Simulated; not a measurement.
**A point defect in HfO2: densities and their changes**

Supercell: a = 8.74 Å, b = 8.74 Å, c = 8.74 Å, α = 108.93°, β = 107.56°, γ = 111.95°.

These are results of DFT PBE, scalar-relativistic, plane waves, PAW, not measurements.

Core electrons are frozen (PAW), so the maps are meaningful between the atoms, not at the nuclei.

## 1. The defect

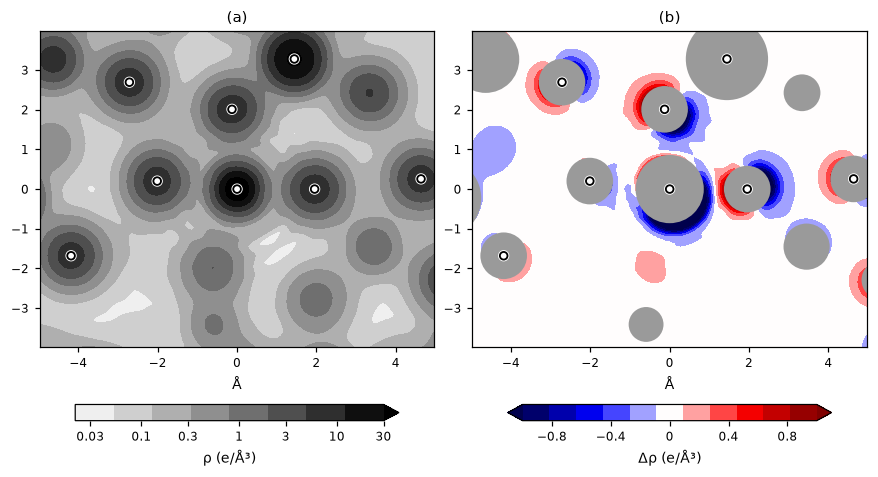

A point defect in HfO2, in a 48-site supercell (relaxed): (a) valence pseudo-density and (b) its difference from the perfect crystal, on a plane through the defect site (centre) and two of its neighbours; periodic copies of the defect may show near the edges. Circles mark nuclei; grey discs cover the cores in (b).

Host space group P2_12_12; k mesh 2×2×2, Gaussian smearing of 0.05 eV; spin-polarised. The host cell comes from a database of computed structures, not from a measurement. Periodic copies of the defect are only 8.7 Å apart, so its states may overlap. The defect started at one place with small seeded moments; other sites and spin states weren't tried.

Which defect is it: an oxygen vacancy, a hafnium vacancy or Cu on a hafnium site?

Answer. Cu on a hafnium site: the site holds an atom whose density differs from that of its host twins. Counted by group (filled d shells left out), the cell holds 3 valence electrons fewer than the perfect one.

## 2. Spin

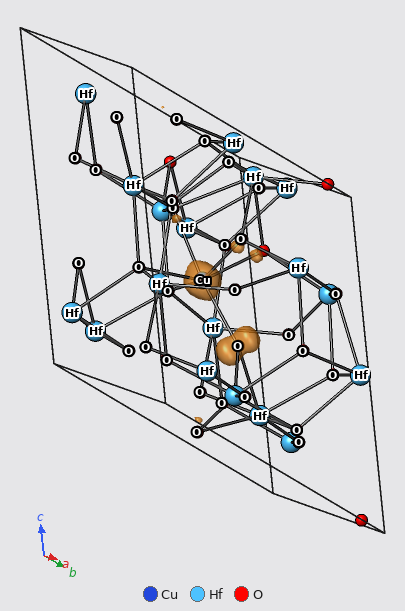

Cu on a hafnium site in HfO2 (48-site supercell, relaxed). Spin density (up less down): orange surfaces at +0.5, none at −0.5 e/Å³, in the supercell (defect at the centre) seen slightly off an axis.

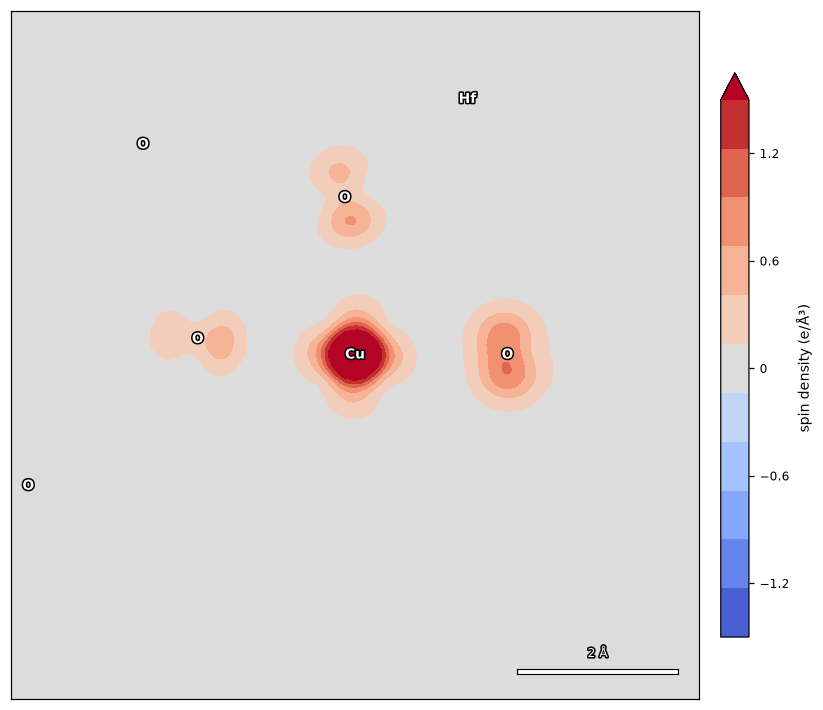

Second picture: a map on a plane through the defect site (centre) and two of its neighbours; periodic copies of the defect may show near the edges.

How large is the moment, and where does it sit?

Answer. The supercell carries 3.0 μB.
The unpaired spin is localised: about 75 % of it stands above the even share that like atoms far from the site hold, and about 80 % lies on the seven atoms within 2.3 Å of the site, out of 48. The largest shares are on the Cu atom at the site (30 %), one O atom 2.0 Å from the site (20 %), three O atoms 2.0 Å from the site (25 % together) and one O atom 3.9 Å from the site (10 %).
Shares are sums over atomic cells sized by the Bader volumes, so neighbours' cells catch the tails of the central atom's orbitals, and their own moments can be near zero or opposite.

## 3. States near the Fermi level

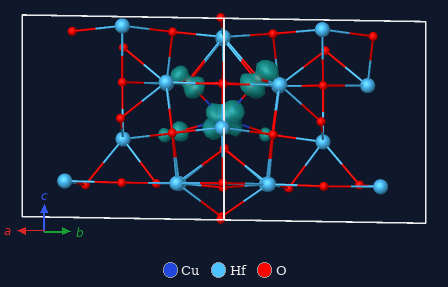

Cu on a hafnium site in HfO2 (48-site supercell, relaxed). Density of the Kohn–Sham states between +0.35 and +0.46 eV from the Fermi level, scaled to one electron: teal surface at 0.06 1/Å³, in the supercell (defect at the centre) seen along [110].

Is this a localised defect state, and where does it sit?

Answer. The state is localised: about 80 % of it stands above the even share that like atoms far from the site hold, and about 85 % lies on the seven atoms within 2.3 Å of the site, out of 48. The largest shares are on the Cu atom at the site (40 %), one O atom 2.1 Å from the site (20 %), one O atom 2.0 Å from the site (10 %) and one O atom 2.2 Å from the site (under 10 %).
- Shares are sums over atomic cells sized by the Bader volumes.
- Projected on a minimal set of atomic orbitals, a measure other than the cells, its character is O 2p (60 %) and Cu 3d (35 %).
- The window holds 1 spin-orbital, empty, all of one spin.
- The perfect supercell's gap on this k mesh is 3.9 eV (semilocal functionals narrow gaps, and a coarse mesh can miss the band edges).

## 4. Another window

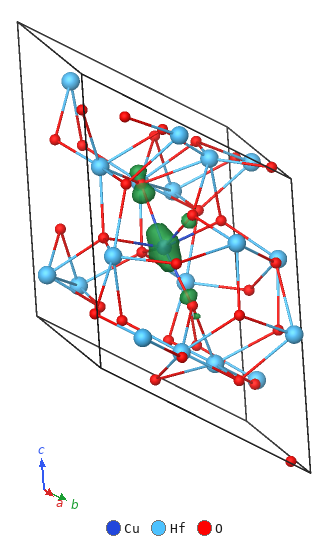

*Cu on a hafnium site in HfO2 (48-site supercell, relaxed). Density of the Kohn–Sham states between +0.72 and +0.87 eV from the Fermi level, scaled to one electron: green surface at 0.15 1/Å³, in the supercell (defect at the centre) seen slightly off an axis.*

Is this a localised defect state, and where does it sit?

Answer. The state is localised: about 85 % of it stands above the even share that like atoms far from the site hold, and about 85 % lies on the seven atoms within 2.3 Å of the site, out of 48. The largest shares are on the Cu atom at the site (45 %), one O atom 2.0 Å from the site (15 %), two O atoms 2.0 Å from the site (20 % together) and one O atom 2.1 Å from the site (under 10 %).
Shares are sums over atomic cells sized by the Bader volumes.
Projected on a minimal set of atomic orbitals, a measure other than the cells, its character is O 2p (55 %) and Cu 3d (40 %).
The window holds 1 spin-orbital, empty, all of one spin.
The perfect supercell's gap on this k mesh is 3.9 eV (semilocal functionals narrow gaps, and a coarse mesh can miss the band edges).

## 5. Changing the charge

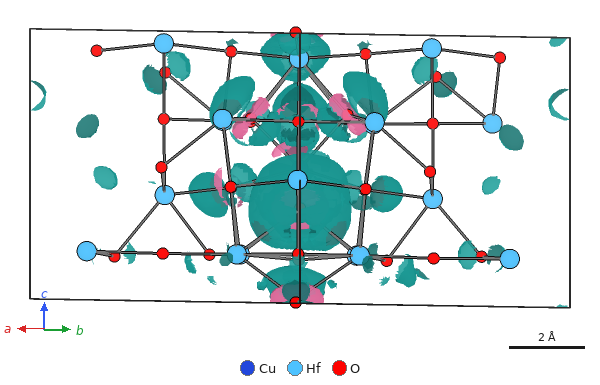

Cu on a hafnium site in HfO2 (48-site supercell, charge −1 at the neutral defect's positions). Change of density from the neutral defect, for each electron added, positive where density is gained: teal surfaces at +0.006 and pink ones at −0.006 1/Å³, in the supercell (defect at the centre) seen along [110] (the regions close to the nuclei are left out). Cores are masked to 0.9 Å (Cu), 1.0 Å (Hf) and 0.6 Å (O).

Host space group P2_12_12; k mesh 2×2×2, Gaussian smearing of 0.05 eV; spin-polarised; the charge is compensated by a uniform background, with no correction for the cell's size. The Cu atom has relaxed 0.3 Å away from where it was put; distances are from its end position. The host cell comes from a database of computed structures, not from a measurement. Periodic copies of the defect are only 8.7 Å apart, so its states may overlap. The defect started at one place with small seeded moments; other sites and spin states weren't tried.

Where does the charge come from or go?

Answer. The map is the change of the whole density, so it holds the host's screening as well as the carrier: about 20 % of it stands above the even share that like atoms far from the site hold, and about 35 % lies on the seven atoms within 2.3 Å of the site, out of 48. The largest shares are on one O atom 2.0 Å from the site (15 %) and one O atom 3.9 Å from the site (under 10 %).
- Shares are sums over atomic cells sized by the Bader volumes.
- The moment goes from 3.0 to 2.0 μB.
- The moment changes by about one μB, so the electron added is of one spin; this alone doesn't say whether it belongs to the defect or to a host band.

Run times: 4.9 min (neutral defect), 22 s (perfect supercell), 3.3 min (state densities) and 5.7 min (charged defect), on 4 threads of Intel(R) Xeon(R) Platinum 8259CL CPU @ 2.50GHz (Skylake/Cascade Lake) (shared host).
